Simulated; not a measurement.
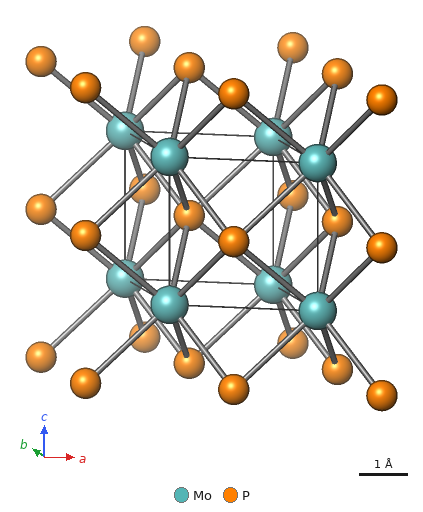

This is the input geometry for a relaxation of solid MoP (set up in P-6m2). A ball-and-stick model of the cell of the calculation, seen slightly off an axis.

Case: relaxed at 4 GPa.

The calculation used an electronic-structure code, DFT PBEsol, scalar-relativistic, plane waves, PAW.

The input:
```yaml
crystal:
  lattice:
    - [3.2094579021, 0.0, 0.0]
    - [-1.6047289511, 2.7794720756, 0.0]
    - [0.0, 0.0, 3.1715487539]
  atoms:
    - { symbol: Mo, position: [0.0, 0.0, 0.0] }
    - { symbol: P, position: [0.3333333333, 0.6666666667, 0.5] }
basis:
  ecutwfc: 420
kpoints:
  mp_grid: { grid: [18, 18, 14] }
hamiltonian:
  xc: pbesol
scf:
  occupations: { method: fermi_dirac, width: 0.15 }
output:
  forces: true
  stress: true
  eigenvalues: true
relax:
  adjacent_minimum: "off"
  f_tol: 0.001
  max_steps: 60
  cell: { stress_tol: 0.02, p_target: 4.0 }
```

Run as
```bash
dft run input.yaml --threads 1 --pin off --max-ram 3072MiB --backend cpu --events-out ev --progress --plain --runs-dir out
```

**Where does the relaxation end?**

After 3 accepted moves (4 points after the start) the energy has risen by 5.7 meV per cell of the calculation. With the target pressure of 4 GPa, the enthalpy E + pV changes by −5.9 meV per cell of the calculation. All forces vanish by symmetry, so only the cell relaxes. The pressure goes from 0.00 to 4.00 GPa. At 1 point the geometry stayed and the basis and grid were re-selected for the new cell (energy shift of 0.1 meV per cell of the calculation at most each time). No atom moves by more than 0.005 Å relative to the cell. The drawn cell changes as follows: a = b 3.209 → 3.188 Å (−0.7 %), c 3.172 → 3.162 Å (−0.3 %); the volume changes by −1.7 %. Some distances before and after: Mo1–P2 2.439 → 2.426 Å. The space group stays P-6m2 (No. 187). The run took 39 s on 1 thread of Intel(R) Xeon(R) Platinum 8488C (Sapphire Rapids), on a shared host, peak memory 0.51 GiB.
